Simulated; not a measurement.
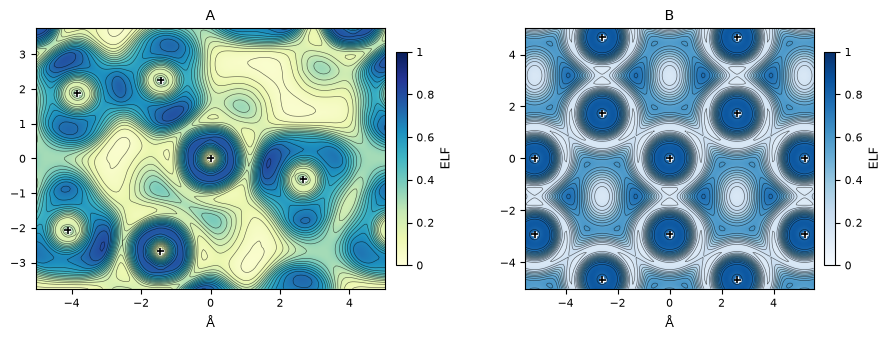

The electron localisation function of 2 systems, each on a plane through atoms (crosses mark nuclei in the plane).

The calculation used DFT PBE, scalar-relativistic, plane waves, PAW.

System 1: Hf₂Si, the (110) plane of the conventional cell. Space group I4/mcm; a cell that goes back to a database of computed crystals (as listed there, or changed since), not necessarily the ambient phase.

```yaml
crystal:
  lattice:
    - [6.58376, 0.00000, 0.00000]
    - [0.00000, 6.58376, 0.00000]
    - [0.00000, 0.00000, 5.19315]
  atoms:
    - { symbol: Hf, position: [0.15690, 0.34310, 0.00000] }
    - { symbol: Hf, position: [0.65690, 0.84310, 0.50000] }
    - { symbol: Hf, position: [0.34310, 0.84310, 0.00000] }
    - { symbol: Hf, position: [0.84310, 0.34310, 0.50000] }
    - { symbol: Hf, position: [0.34310, 0.15690, 0.50000] }
    - { symbol: Hf, position: [0.84310, 0.65690, 0.00000] }
    - { symbol: Hf, position: [0.65690, 0.15690, 0.00000] }
    - { symbol: Hf, position: [0.15690, 0.65690, 0.50000] }
    - { symbol: Si, position: [0.00000, 0.00000, 0.25000] }
    - { symbol: Si, position: [0.50000, 0.50000, 0.75000] }
    - { symbol: Si, position: [0.00000, 0.00000, 0.75000] }
    - { symbol: Si, position: [0.50000, 0.50000, 0.25000] }
```

System 2: NbAs₂, the (010) plane of the conventional cell. Space group C2/m; computed pressure about 3 GPa in this cell.

```yaml
crystal:
  lattice:
    - [9.36800, 0.00000, 0.00000]
    - [0.00000, 3.39600, 0.00000]
    - [-3.83093, 0.00000, 6.79326]
  atoms:
    - { symbol: Nb, position: [0.15740, 0.00000, 0.19650] }
    - { symbol: Nb, position: [0.65740, 0.50000, 0.19650] }
    - { symbol: Nb, position: [0.34260, 0.50000, 0.80350] }
    - { symbol: Nb, position: [0.84260, 0.00000, 0.80350] }
    - { symbol: As, position: [0.40590, 0.00000, 0.10840] }
    - { symbol: As, position: [0.90590, 0.50000, 0.10840] }
    - { symbol: As, position: [0.09410, 0.50000, 0.89160] }
    - { symbol: As, position: [0.59410, 0.00000, 0.89160] }
    - { symbol: As, position: [0.36000, 0.50000, 0.47200] }
    - { symbol: As, position: [0.86000, 0.00000, 0.47200] }
    - { symbol: As, position: [0.14000, 0.00000, 0.52800] }
    - { symbol: As, position: [0.64000, 0.50000, 0.52800] }
```

Q: Match each panel to its system.

A: Panel A is system 2, NbAs₂: the plane holds Nb and As. As–As (2.44 Å): the ELF peaks at about 0.75 between the atoms. Panel B is system 1, Hf₂Si: the plane holds Hf. Hf–Hf (2.92 Å): the ELF is about 0.15 at the midpoint: no localised pair shows between them.

Wall-clock times with 6 atoms in the input: PBE single point, 76 s; PBE cell relaxation, 4.5 min. They ran on one thread of Intel Xeon at 2.7 GHz. Launch command: `dft run input.yaml --threads 1 --pin off --max-ram 2560MiB --backend cpu --events-out ev --progress --plain --runs-dir out`. This isn't a like-for-like benchmark. The hosts were shared, and the program was a development build.
